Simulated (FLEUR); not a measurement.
Bulk modulus against volume for 7 crystals of space group F-43m, calculated under PBEsol with FLEUR, all-electron; the dashed line is the best power law.

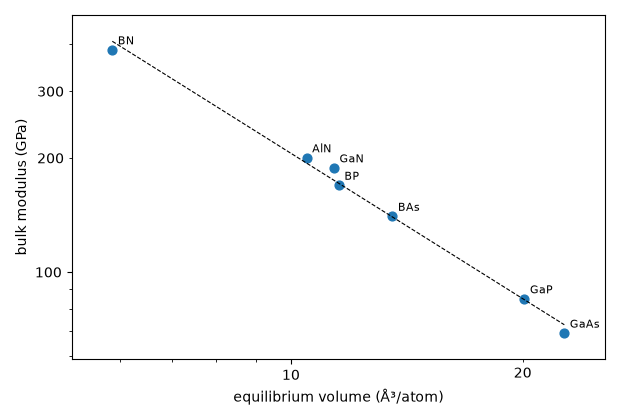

What exponent does the line have, and which crystal lies farthest from it?

The line is B0 ∝ V0^(-1.27), with a root mean square miss of 4 %. GaN lies farthest (+8 %: 188.3 GPa at 11.37 Å³ an atom).
